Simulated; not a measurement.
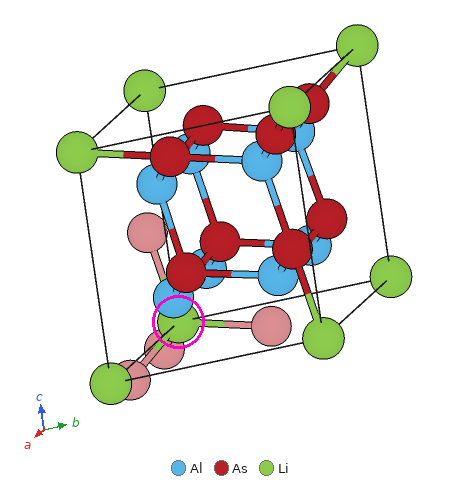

Structure drawing (ball-and-stick), viewed slightly off an axis. The box is the simulation cell; atoms on or close to its faces, edges and corners are drawn wherever they repeat. The neighbours of the ringed atom that lie outside the box are added in fainter colours.

The composition is LiAl₈As₈.

To which atoms is each Al bonded?

Four As in a tetrahedral arrangement.

Identify the circled atom and its coordination.

It is the only lithium atom in the cell, bonded to four As in a tetrahedral arrangement.

Describe the bonded network.

The bonds build a three-dimensional framework.

The structure comes from a structure listed in the Materials Project, repeated into a supercell with a point defect put in. The cell was then strained or its atoms displaced on purpose. The atoms were relaxed in a fixed cell with DFT PBEsol, scalar-relativistic, plane waves, PAW.

A run of the PBEsol relaxation behind this (17 atoms in its input) took 13 s (wall time) on 4 threads of AMD EPYC 9R45 (Zen 5), with a peak memory of 1.3 GiB. The host was shared, and the program was a development build.
